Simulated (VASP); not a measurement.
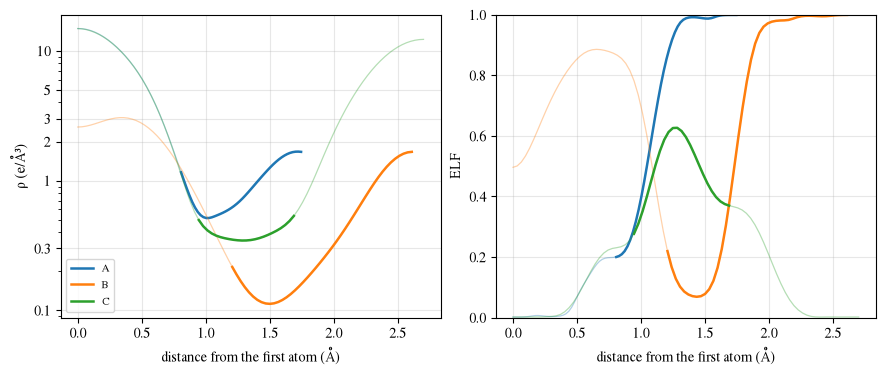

SrGaSnH. Valence pseudo-density and electron localisation function along straight lines between neighbouring atoms. Thin, pale parts lie inside the atomic spheres.

Space group P3m1.

All numbers below come from Kohn-Sham DFT of a periodic cell, RPBE, VASP PAW PBE potentials, gw, light in VASP.

In a PAW calculation such maps are meaningful between the atoms, not at the nuclei.

Question: Which curve belongs to which contact (Ga–H, Ga–Sn and Sr–H)? The first atom named is at distance zero.

Answer: Curve A: Ga–H (1.74 Å): ρ at the midpoint is about 0.77 e/Å³; the ELF climbs to about 1 towards the hydrogen. Curve B: Sr–H (2.61 Å): ρ at the midpoint is about 0.15 e/Å³; the ELF climbs to about 1 towards the hydrogen (a hydride-like H with a filled shell, bound largely ionically). Curve C: Ga–Sn (2.70 Å): the density is about 0.35 e/Å³ at the midpoint; the ELF peaks at about 0.65 between the atoms.

Timing: the RPBE single point behind this (4 atoms in its input) took 2 min of wall time on one MPI rank of Intel Xeon Platinum 8259CL (Skylake/Cascade Lake). Command: `mpirun -np 1 vasp_std > vasp.out`. The host was shared, so the time is rough.
